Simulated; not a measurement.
InGaP2 (space group R3m, No. 160). Coordinates: coordinates from a relaxation with the program, DFT PBE, scalar-relativistic, plane waves, PAW.

Space group R3m:H (No. 160). a = 4.053 Å, b = 4.053 Å, c = 19.936 Å, α = 90.00°, β = 90.00°, γ = 120.00°

| atom | site | symmetry | x | y | z |
| --- | --- | --- | --- | --- | --- |
| In | 3a | 3m | 0.3333 | 0.6667 | 0.1661 |
| Ga | 3a | 3m | 0.6667 | 0.3333 | 0.3331 |
| P | 3a | 3m | 0.6667 | 0.3333 | 0.2138 |
| P | 3a | 3m | 0.3333 | 0.6667 | 0.0369 |

Describe how the polyhedra about Ga are linked (bonds: Ga–P below 2.8 Å).

Ga: GaP4 tetrahedron, sharing corners with six neighbours.

They form layers of corner-sharing tetrahedra parallel to (001). Their corner atoms also have In as close neighbours (those links are not drawn).

Centre to centre across a shared corner: 4.05 Å.

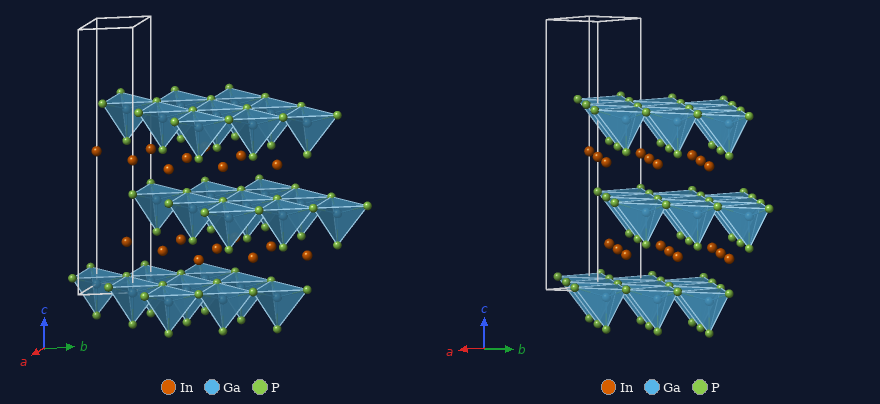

Polyhedra are drawn about Ga (bonds: Ga–P below 2.8 Å); other atoms are plain spheres. Two views of the same piece.

A run of the PBE cell relaxation behind this (4 atoms in its input) needed 58 s on 2 threads of Intel Xeon 6975P-C (Granite Rapids), with a peak memory of 0.7 GiB. The host was shared, and the program was a development build.
